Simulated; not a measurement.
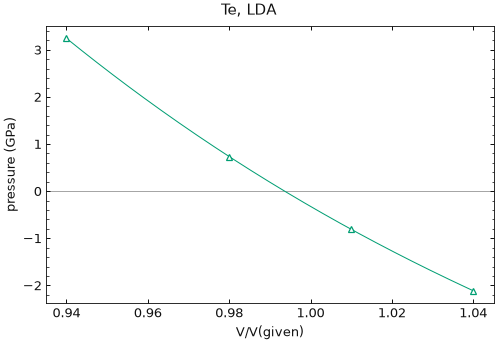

Plotted: pressure against V/V(given) for Te, space group P3_121 (No. 152).

Structure:
```yaml
crystal:
  lattice:
    - [4.45800, 0.00000, 0.00000]
    - [-2.22900, 3.86070, 0.00000]
    - [0.00000, 0.00000, 5.92500]
  atoms:
    - { symbol: Te, position: [0.74500, 0.00000, 0.33333] }
    - { symbol: Te, position: [0.00000, 0.74500, 0.66667] }
    - { symbol: Te, position: [0.25500, 0.25500, 0.00000] }
```

Computed with an electronic-structure code: periodic Kohn-Sham DFT of a crystal at fixed atoms, scaled to the stated factor times the given cell; pressure positive in compression. Level: LDA.

method frozen-core PAW; relativity scalar; k mesh 9×9×6; occupations Fermi–Dirac; smearing width 0.08 eV; wave cutoff 420 eV; PAW set soft_2.

V(given) is 33.99 Å³/atom.

From this curve and the settings, what does the calculation give for the largest field gradient Vzz at the same points?

The largest field gradient Vzz falls from −56.291 1e21 V/m² at V/V(given) 0.94 to −59.218 1e21 V/m² at 1.04.

```json
{"V/V(given)": "0.94", "largest field gradient Vzz (1e21 V/m²)": "-56.291"}
{"V/V(given)": "0.98", "largest field gradient Vzz (1e21 V/m²)": "-57.523"}
{"V/V(given)": "1.01", "largest field gradient Vzz (1e21 V/m²)": "-58.392"}
{"V/V(given)": "1.04", "largest field gradient Vzz (1e21 V/m²)": "-59.218"}
```

Limits of the calculation: PAW files made with PBE; field gradient without spin-orbit coupling on heavy atoms; no spin-orbit coupling on heavy atoms; small gap, it may come from the mesh; shape and atomic fractions are frozen while scaling, which makes layered, chain and framework solids too stiff.

Cost: 4 timed runs behind this (inputs of 3 atoms) took 12 to 15 s of wall time each, on one thread of Arm Neoverse V2. Launch command: `dft run input.yaml --threads 1 --pin off --max-ram 6144MiB --backend cpu --events-out ev --progress --plain --runs-dir out`. The hosts were shared, so the times are rough. The program was a development build.
